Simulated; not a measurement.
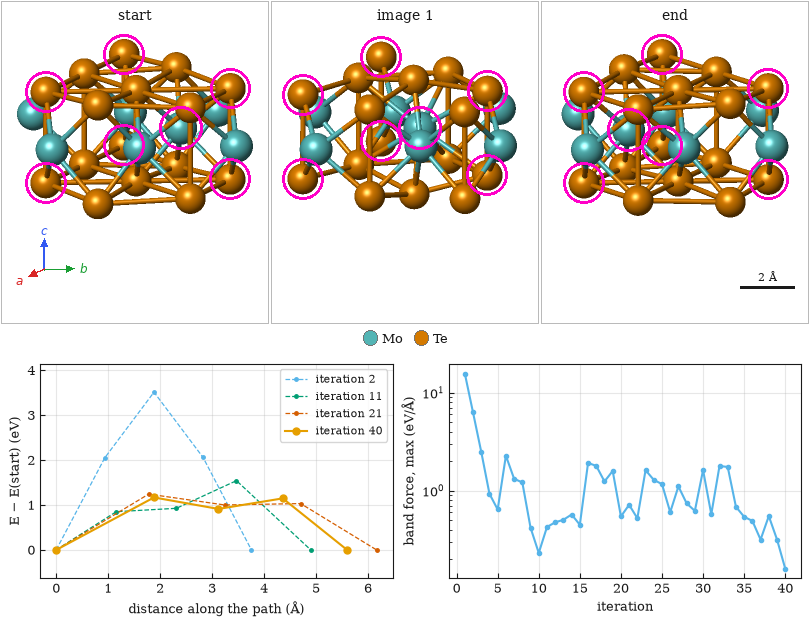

NEB run on a defect cell of composition Te$_{16}$Mo$_{7}$ with a Mo vacancy (23 atoms in the cell). Images are numbered from 0 (start) to 4 (end). The plot follows the band through its iterations. Style: ball-and-stick. Shown: the atoms within 5.3 Å of the middle of the path, slightly off an axis. The atoms that move most are ringed. Bonds to atoms that aren't drawn are left out.

All numbers below come from an electronic-structure code, DFT, PAW plane waves, PBE. Run with plane-wave cutoff 420 eV; k-point mesh 2 × 2 × 1; Fermi-Dirac smearing 0.05 eV; 3 movable images; climbing image; force threshold 0.1 eV/Å; iteration limit 40.

Question: How did the profile develop, and is the result final?

Answer: The result isn't final. The band hadn't converged when the run stopped after 40 iterations. The largest component of the band force went from 16 to 0.16 eV/Å. The barrier read from it is provisional: over the last two iterations the highest image moved from 1.20 eV to 1.17 eV. The force threshold of 0.1 eV/Å is loose, so the barrier is approximate. The first iteration put the highest image at 8.90 eV. The two ends have the same energy, and the highest point, image 1, lies 1.17 eV above the start. The profile has 2 maxima (images 1, 3) with a dip at image 2 (+0.91 eV), which on an unconverged band is provisional.

Limits of the set-up: the periodic images lie only 7.0 Å apart, so the values are limited by the cell's size.

The run behind this (23 atoms in its input) lasted 9.2 min of wall time on 4 threads of AMD EPYC 9R45 (Zen 5), with a peak memory of 3.5 GiB. The command was `dft run input.yaml --threads 4 --pin off --max-ram 8192MiB --backend cpu --events-out ev --progress --plain --runs-dir out`. The host was shared with other jobs. The program was a development build.
